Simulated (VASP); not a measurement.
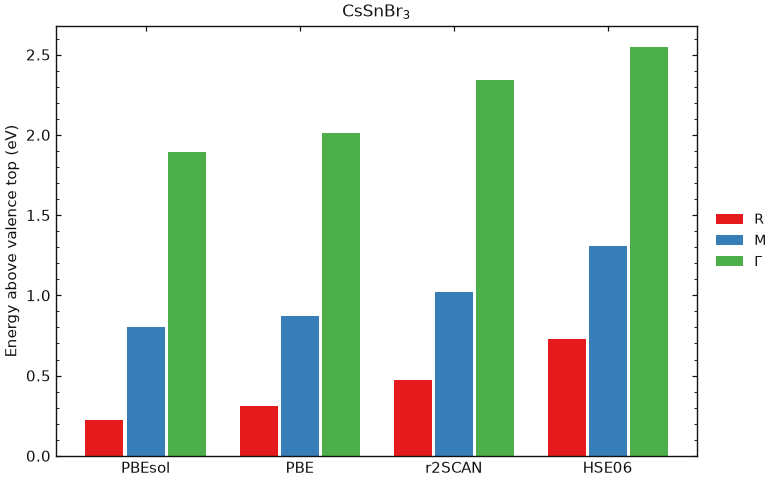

Lowest conduction level at each named k point, counted from the valence-band top at R, by several methods on one cell of cubic perovskite-type CsSnBr3, space group Pm-3m, 5 atoms in the cell; cubic a = 5.769 Å. All runs are without spin-orbit coupling and carry no moments.

```csv
method,program,R (eV),M (eV),Γ (eV)
PBEsol,VASP,0.22,0.80,1.89
PBE,VASP,0.31,0.87,2.01
r2SCAN,VASP,0.47,1.02,2.34
HSE06,VASP,0.73,1.31,2.55
```

### Estimate the PBE0 values. It was run as: PBE0, VASP PAW PBE potentials, release 64 (Cs_sv, Sn_d, Br), 4×4×4 k mesh, 520 eV cutoff, Gaussian smearing of 0.03 eV (VASP 6.6.1).

PBE0 keeps the long-range exact exchange that HSE06 screens off, so it lies above HSE06, here by 0.60 eV at R. PBE0 gives 1.33 eV at R, 1.93 eV at M and 3.17 eV at Γ, which is +1.02 eV from PBE at R.

### Does PBE0 shift these levels rigidly from PBE?

The shifts are +1.02 eV at R, +1.06 eV at M and +1.16 eV at Γ, and at points that aren't plotted +1.11 eV (X): over the named points that both runs hold, a spread of 0.14 eV on a mean of 1.09 eV, so one shift describes them well.

### How do the methods rank at R?

From low to high: PBEsol 0.22, PBE 0.31, r2SCAN 0.47, HSE06 0.73, PBE0 1.33 eV.

Settings. PBEsol: VASP PAW PBE potentials, release 64 (Cs_sv, Sn_d, Br), 6×6×6 k mesh, 600 eV cutoff, Gaussian smearing of 0.03 eV (VASP). PBE: VASP PAW PBE potentials, release 64 (Cs_sv, Sn_d, Br), 6×6×6 k mesh, 520 eV cutoff, Gaussian smearing of 0.03 eV (VASP 6.6.1). r2SCAN: VASP PAW PBE potentials, release 64 (Cs_sv, Sn_d, Br), 6×6×6 k mesh, 520 eV cutoff, Gaussian smearing of 0.03 eV (VASP 6.6.1). HSE06: VASP PAW PBE potentials, release 64 (Cs_sv, Sn_d, Br), 4×4×4 k mesh, 520 eV cutoff, Gaussian smearing of 0.03 eV (VASP 6.6.1).

These are five of the 7 methods that were run on this cell. Spin-orbit coupling is left out, which matters for Sn and Br. PBEsol, r2SCAN, HSE06 and PBE0: the PAW data sets were made with another functional. PBE, r2SCAN, HSE06 and PBE0: the cell was derived from a database entry in an earlier step, so it needn't be the measured one. LDA, GGA and most meta-GGA functionals understate gaps.

Wall time of the runs with 5 atoms in the input: PBEsol cell relaxation, 56 s on 4 MPI ranks; PBE band structure, 3.9 min on 2 MPI ranks; r2SCAN band structure, 13 min on 2 MPI ranks; PBE0 band structure, 16 min on 4 MPI ranks; HSE06 band structure, 17 min on 4 MPI ranks. They ran on AMD EPYC 9R45 (Zen 5) or Intel Xeon 6975P-C (Granite Rapids). Launch command of the longest: `mpirun -np 4 vasp_std > vasp.out`. This isn't a like-for-like benchmark. The hosts were shared with other jobs.
